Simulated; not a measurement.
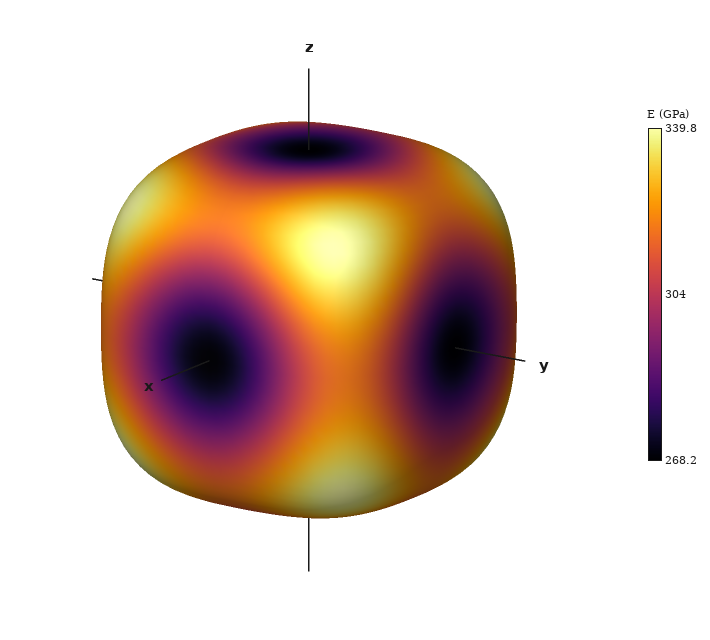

The picture above shows the Young's modulus as a surface whose radius and colour give its value in each direction for MgO, space group Fm-3m (No. 225).

Starting cell:
```
CELL_PARAMETERS angstrom
0.00000 2.09700 2.09700
2.09700 0.00000 2.09700
2.09700 2.09700 0.00000
ATOMIC_POSITIONS crystal
Mg 0.00000 0.00000 0.00000
O 0.50000 0.50000 0.50000
```

How it was computed, with an electronic-structure code: plane-wave DFT, no spin polarisation; elastic constants in Voigt order on the axes of the given cell. Level: PBEsol with D4.

- k mesh: 9×9×9
- occupations: fixed
- potentials: PseudoDojo PBEsol stringent
- wave cutoff: 1252 eV
- density cutoff: 5007 eV

Between which limits does E lie over all directions?

Answer. Over all directions E runs from 268 to 340 GPa, a ratio of 1.27.

What is E along the Cartesian axes and along their diagonal?

Answer. E is 268 GPa along x, y and z alike, and 340 GPa along the body diagonal x + y + z.

Timing: the PBEsol+D4 elastic-constant run behind this (2 atoms in its input) took 14 s of wall time on 2 threads of Arm Neoverse V1. The host was shared, and the program was a development build.
